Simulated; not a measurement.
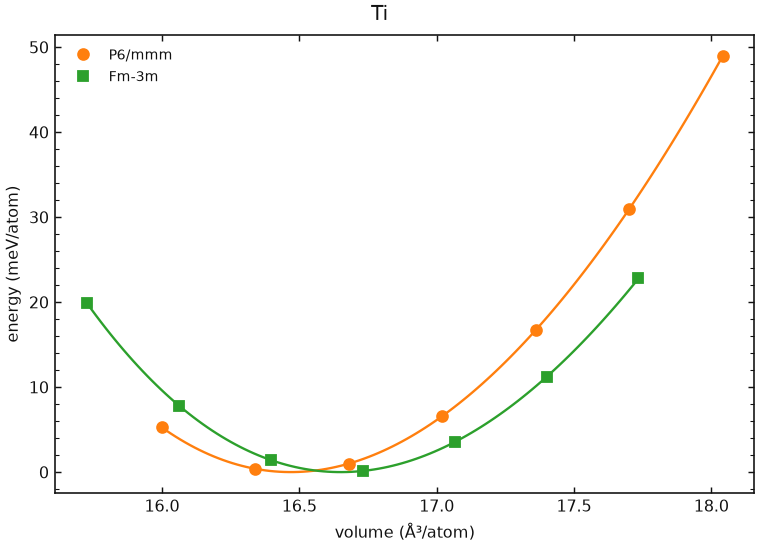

Computed with an electronic-structure code: plane-wave DFT, no spin polarisation; energies at scaled volumes of the given cell, shape and fractions fixed, counted from the fit's minimum, third-order Birch-Murnaghan fit. Level: PBEsol.

- occupations: Fermi–Dirac
- smearing width: 0.05 eV
- potentials: built-in PAW
- wave cutoff: 420 eV
- density cutoff: 1680 eV

Energy against volume, with one curve for each structure, for Ti. Each energy curve has its own zero, so the curves don't rank the structures.

Settings that differ: P6/mmm: k mesh 7×7×9; Fm-3m: k mesh 11×11×11.

The fitted equilibrium volumes, smallest first, are P6/mmm 16.469, Fm-3m 16.651 Å³/atom. The fitted bulk moduli, smallest first, are Fm-3m 113.9, P6/mmm 120.3 GPa.

Note: the atomic fractions, and in a volume scan the shape, are frozen while scaling, which makes layered, chain and framework solids too stiff.

Timing: of two timed runs behind this (PBEsol equation of state), the shorter took 3 s of wall time and the longer 19 s, on 1 to 2 threads of Arm Neoverse V2 or Intel Xeon at 2.3 GHz. The hosts were shared, so the times are rough. The program was a development build.
